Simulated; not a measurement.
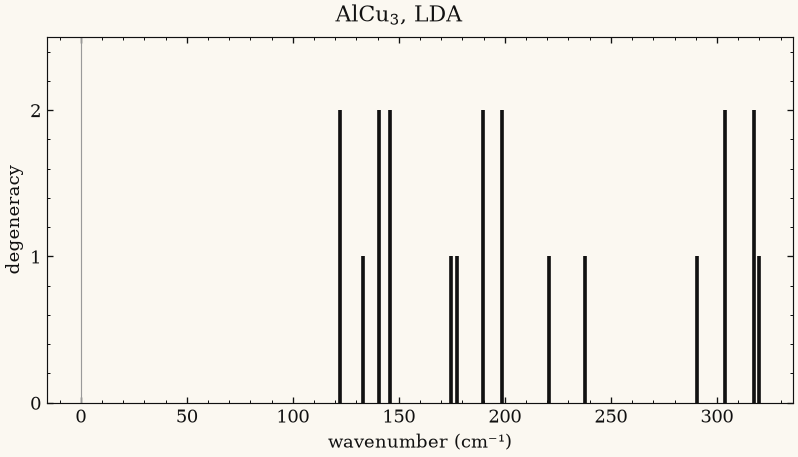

Plotted: zone-centre optical phonon frequencies (the three acoustic modes are left out) for AlCu₃, space group P6_3/mmc (No. 194).

Starting cell:
```
CELL_PARAMETERS angstrom
5.08346 0.00000 0.00000
-2.54173 4.40240 0.00000
0.00000 0.00000 4.12767
ATOMIC_POSITIONS crystal
Al 0.66667 0.33333 0.25000
Al 0.33333 0.66667 0.75000
Cu 0.33033 0.16516 0.75000
Cu 0.83484 0.16516 0.75000
Cu 0.83484 0.66967 0.75000
Cu 0.66967 0.83484 0.25000
Cu 0.16516 0.83484 0.25000
Cu 0.16516 0.33033 0.25000
```

Computed with an electronic-structure code: harmonic phonon frequencies at the zone centre with atoms at rest in the given cell, without the long-range term of polar modes, the three translations left out, imaginary frequencies are negative; plane waves with PAW datasets, Γ-centred k mesh. Level: LDA, no spin polarisation.

```csv
setting,value
wave cutoff,420 eV
k mesh,12×12×8
occupations,Fermi–Dirac
smearing width,0.15 eV
pressure,0 GPa
phonon method,linear response
```

This calculation gives: highest mode 319.9 cm⁻¹ and lowest optical mode 122.4 cm⁻¹.

Now the cell is compressed by 2.0 % in volume, to 11.32 Å³/atom. Predict the effect.

The highest mode rises from 319.9 to 333.0 cm⁻¹ (+4.1 %) and the lowest optical mode rises from 122.4 to 126.6 cm⁻¹ (+3.4 %). The shift of the highest mode amounts to a Grüneisen parameter of 1.99.

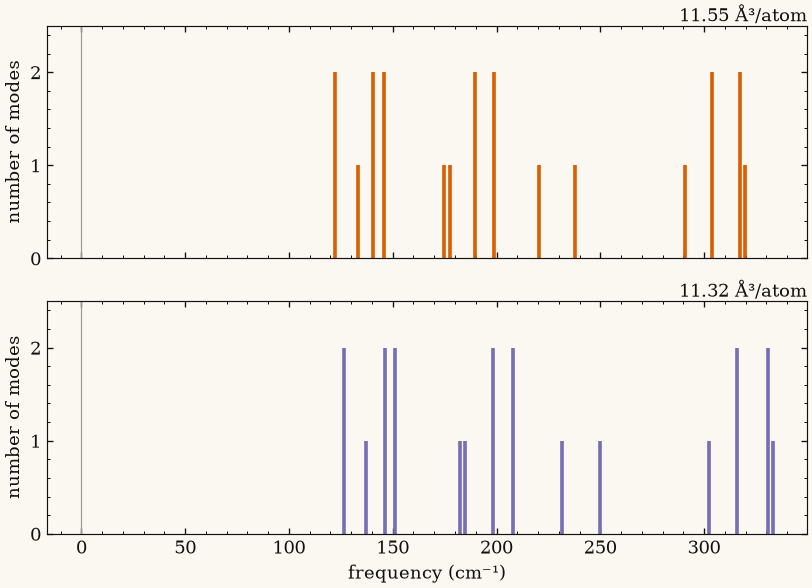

The two results together.

For both, limits of the calculation: metal sensitive to the k mesh.

Run time: one of the runs behind this, the LDA phonon run, needed 16 min of wall time on 2 threads of virtual AMD Turin (Zen 5), with a peak memory of 5 GiB. Command: `dft run input.yaml --threads 2 --pin off --max-ram 6144MiB --backend cpu --events-out ev --progress --plain --runs-dir out`. The host was shared, so the time is rough. The program was a development build.
